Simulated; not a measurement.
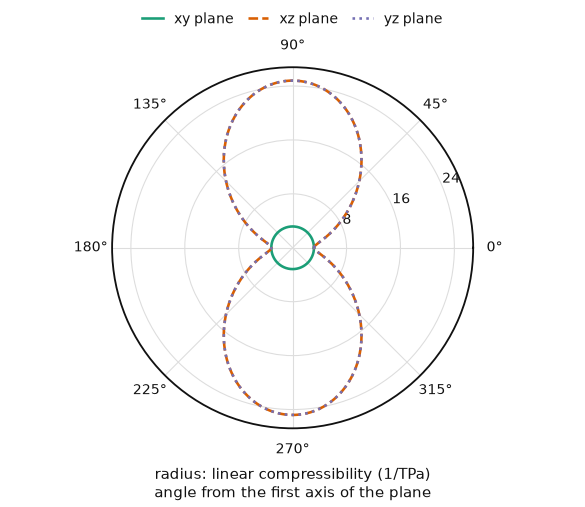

Calculation: plane-wave DFT, no spin polarisation; elastic constants in Voigt order on the axes of the given cell. Level: PBE.

- k mesh: 6×6×4
- occupations: fixed
- potentials: built-in PAW
- wave cutoff: 420 eV
- density cutoff: 1680 eV
- program settings: xc grid level 2, xc grid task forces

Starting cell:
```yaml
crystal:
  lattice:
    - [3.63900, 0.00000, 0.00000]
    - [-1.81950, 3.15147, 0.00000]
    - [0.00000, 0.00000, 5.86800]
  atoms:
    - { symbol: Sn, position: [0.00000, 0.00000, 0.00000] }
    - { symbol: S, position: [0.66667, 0.33333, 0.75000] }
    - { symbol: S, position: [0.33333, 0.66667, 0.25000] }
```

**Figure.** Linear compressibility under hydrostatic pressure as a function of direction in the xy, xz and yz planes for SnS₂, space group P-3m1 (No. 164).

The linear compressibility is 3.16, 3.16 and 24.8 1/TPa along x, y and z. Over all directions E runs from 27 to 121 GPa, a ratio of 4.6, a strong anisotropy. E is 121 GPa along x, 121 GPa along y and 32 GPa along z, and 33 GPa along the body diagonal x + y + z. The Hill averages are K = 42 GPa and G = 23 GPa; K/G = 1.84.

Note: cell stressed by over 3 GPa.

The PBE elastic-constant run behind this (3 atoms in its input) took 99 s on 2 threads of Intel Xeon at 2.5 GHz (Skylake/Cascade Lake), with a peak memory of 0.41 GiB. Command: `dft run input.yaml --threads 2 --pin off --max-ram 5632MiB --backend cpu --events-out ev --progress --plain --runs-dir out`. The host was shared, and the program was a development build.
